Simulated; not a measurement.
# SrGa2H2: the cost of one run

Method: DFT PBE, scalar-relativistic, plane waves, PAW.

2 further runs of the same task are left out: 2 set aside as unsound or not needed.

## Step 1: The starting structure

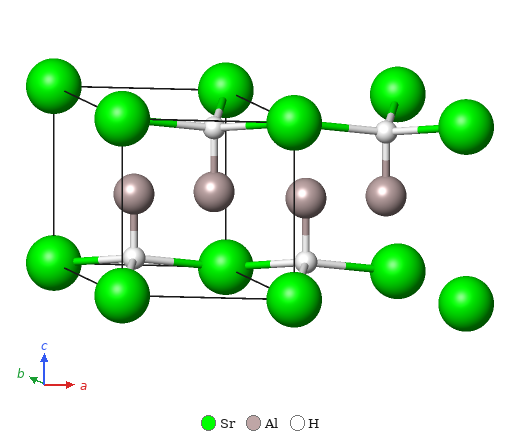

The starting structure, seen slightly off an axis (strontium green, aluminium light grey, hydrogen white). 2×1×1 cells are drawn. Atoms on the faces are drawn again on the opposite ones.

As a file:

```
CELL_PARAMETERS angstrom
4.52530 0.00000 0.00000
-2.26265 3.91902 0.00000
0.00000 0.00000 4.72140
ATOMIC_POSITIONS crystal
Sr 0.00000 0.00000 0.00000
Al 0.33333 0.66667 0.45890
Al 0.66667 0.33333 0.54110
H 0.33333 0.66667 0.09760
H 0.66667 0.33333 0.90240
```

The structure comes from the Crystallography Open Database.

## Step 2: Substitution of an element, cell strained: Al → Ga, first probe

Against the listed cell: Ga takes all sites of Al, and lengths are scaled by 1.002 as a first guess of the size; strain xx, yy, zz, yz, xz, xy = +1.3, +1.3, +1.3, +0.0, +0.0, +0.0 %.

Input file input.yaml:

```yaml
crystal:
  lattice:
    - [4.5966930658, 0.0, 0.0]
    - [-2.2983465329, 3.9808529684, 0.0]
    - [0.0, 0.0, 4.7958890074]
  atoms:
    - { symbol: Sr, position: [0.0, 0.0, 0.0] }
    - { symbol: Ga, position: [0.3333333333, 0.6666666667, 0.4589] }
    - { symbol: Ga, position: [0.6666666667, 0.3333333333, 0.5411] }
    - { symbol: H, position: [0.3333333333, 0.6666666667, 0.0976] }
    - { symbol: H, position: [0.6666666667, 0.3333333333, 0.9024] }
basis:
  ecutwfc: 420
kpoints:
  mp_grid: { grid: [6, 6, 4] }
hamiltonian:
  xc: pbe
scf:
  occupations: { method: gaussian, width: 0.1 }
output:
  forces: true
  stress: true
  eigenvalues: true
```

The run is started by

```bash
dft run input.yaml --threads 1 --pin off --max-ram 1331MiB --backend cpu --events-out ev --progress --plain --runs-dir out
```

**Question.** How long does this run take on 1 thread of an Arm CPU, shared host, and how much memory does it need?

About 4 s, with a peak of 0.35 GiB.
